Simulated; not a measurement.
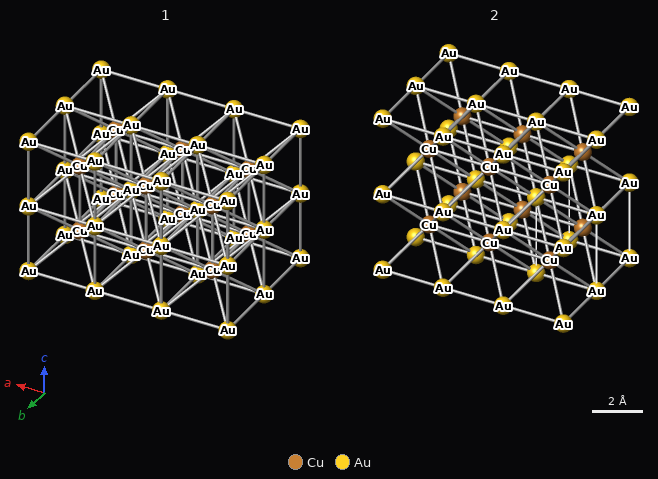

Two geometries of a crystal of CuAu (built on the database_123 type) (coarse preliminary run), drawn at one scale. One is the start of a relaxation, the other its converged end. A ball-and-stick model of the cell of the calculation, repeated 3 × 2 × 2 with one cell outlined, seen from a free direction.

Theory: DFT PBE, scalar-relativistic, plane waves, PAW. (plane-wave cutoff 420 eV; k-point mesh 6 × 6 × 6; occupations gaussian; smearing width 0.1 eV; no spin polarisation; cell and atoms relaxed; force threshold 0.04 eV/Å; at most 70 steps)

### Which geometry has the lower energy?

Structure 1 is the relaxed one. Case: structure reported for this formula (P4/mmm, No. 123). No atom moves by more than 0.005 Å relative to the cell. Cell: a = b 2.800 → 3.086 Å (+10.2 %), c 3.670 → 3.138 Å (−14.5 %). Volume +3.9 %. Near-neighbour distances that change, for instance: Au–Au 3.670 → 3.138 Å, Cu–Cu 3.670 → 3.138 Å, Au–Au 2.800 → 3.086 Å, Cu–Cu 2.800 → 3.086 Å. The space group, which depends on the tolerance, stays P4/mmm (No. 123). After 8 accepted moves (10 points after the start) the energy has fallen by 84.5 meV per cell of the calculation. All forces vanish by symmetry, so only the cell relaxes. Pressure: 7.30 GPa at the start and 0.04 GPa at the end. The SCF was repeated twice at an unchanged geometry on a basis and grid sized afresh for the cell, which shifted the energy by 3.7 meV per cell of the calculation at most.

Limits of the set-up: the k-point mesh may be coarse for a cell with partly filled bands.

Run time: the PBE cell relaxation behind this (2 atoms in its input) took 20 s of wall time on one thread of Arm Neoverse V2, with a peak memory of 0.31 GiB. Command: `dft run input.yaml --threads 1 --pin off --max-ram 2560MiB --backend cpu --events-out ev --progress --plain --runs-dir out`. The host was shared, so the time is rough. The program was a development build.
